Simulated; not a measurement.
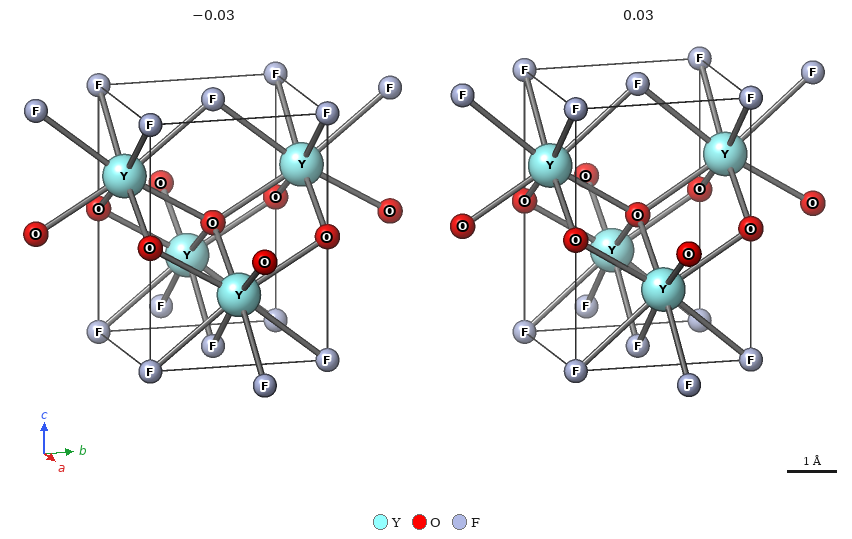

A crystal of YOF (set up in P4/nmm), under uniaxial strain along c (a, b and atoms relaxed), with energies (extrapolated to zero smearing) counted from the relaxed crystal, which is the row at zero. The picture shows the first and the last member. A ball-and-stick model of the cell of the calculation, seen slightly off an axis.

Computed with an electronic-structure code: DFT PBEsol, scalar-relativistic, plane waves, PAW. Set-up: plane-wave cutoff 420 eV; k-point mesh 6 × 6 × 4; occupations gaussian; smearing width 0.02 eV; no spin polarisation; force threshold 0.008 eV/Å.

```csv
strain,energy (meV/atom),a (Å),c (Å),band gap (eV)
−0.03,8.70,3.833,5.259,5.01
−0.02,3.76,3.826,5.313,5.03
−0.01,0.92,3.818,5.367,5.03
0.0,0.00,3.811,5.421,5.03
0.01,?,?,?,?
0.02,3.63,3.797,5.530,4.99
0.03,8.11,3.791,5.584,4.95
```

> One row is withheld. What does the calculation give there?

A parabola through three neighbouring rows (0.0, 0.02, 0.03) gives, with Lagrange weights, (0.3333)(0.00) + (1.0000)(3.63) + (−0.3333)(8.11) = 0.93 meV/atom. The calculation gives 0.92 meV/atom (a = 3.804 Å, c = 5.476 Å). The estimate is 0.01 meV/atom too high. For the gap a parabola through the rows 0.0, 0.02, 0.03 gives 5.02 eV, and the calculation 5.02 eV (semilocal gaps, lower than measured ones as a rule). From the first member to the last: Y–Y 3.512 → 3.563 Å, F–Y 2.442 → 2.492 Å, O–Y 2.218 → 2.230 Å.

The whole series:

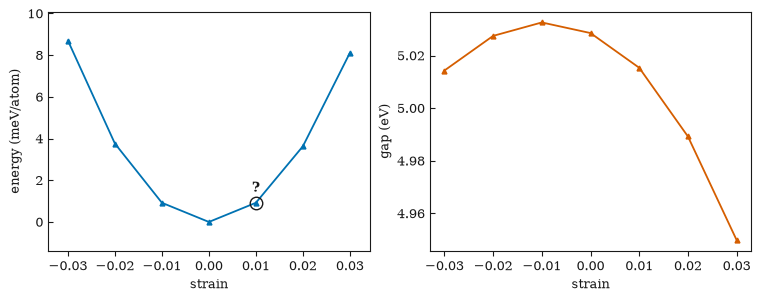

Wall-clock times with 6 atoms in the input, where recorded: PBEsol single point, 5.8 s on one thread of Intel Xeon at 2.7 GHz; PBEsol cell relaxation (6 runs), 4.9 to 8.6 s each on one thread of AMD EPYC 9R45 (Zen 5). Launch command: `dft run input.yaml --threads 1 --pin off --max-ram 2560MiB --backend cpu --events-out ev --progress --plain --runs-dir out`. This isn't a like-for-like benchmark. The hosts were shared, and the program was a development build.
